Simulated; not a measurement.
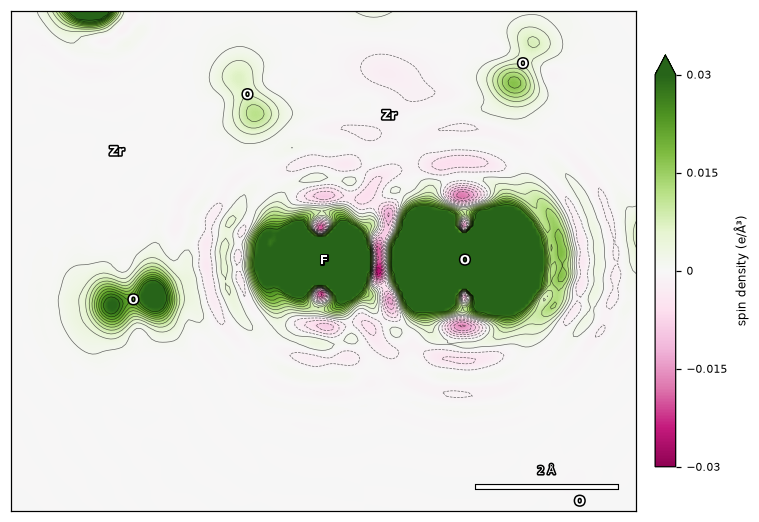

*Interstitial F in ZrO2 (48-site supercell, relaxed). Spin density (up less down): a map on a plane through the defect site (centre) and two of its neighbours; periodic copies of the defect may show near the edges.*

Host space group I4_1/amd; k mesh 2×2×1, Gaussian smearing of 0.05 eV; spin-polarised. The F atom has relaxed 1.3 Å away from where it was put; distances are from its end position. The host cell comes from a database of computed structures, not from a measurement. Periodic copies of the defect are only 8.3 Å apart, so its states may overlap. The defect started at one place with small seeded moments; other sites and spin states weren't tried.

Level of theory: DFT PBE, scalar-relativistic, plane waves, PAW.

Core electrons are frozen (PAW), so the fields are smoothed inside the atomic spheres.

**How large is the moment, and where does it sit?**

The supercell carries 1.0 μB.
- The unpaired spin is localised: about 95 % of it stands above the even share that like atoms far from the site hold, and about 90 % lies on the eleven atoms within 2.9 Å of the site, out of 49. The largest shares are on one O atom 2.1 Å from the site (70 %) and the F atom at the site (20 %).
- Shares are sums over atomic cells sized by the Bader volumes.

Run times: 3.6 min (neutral defect) and 7.8 s (perfect supercell), on 4 threads of Intel(R) Xeon(R) Platinum 8259CL CPU @ 2.50GHz (Skylake/Cascade Lake), on a shared host.
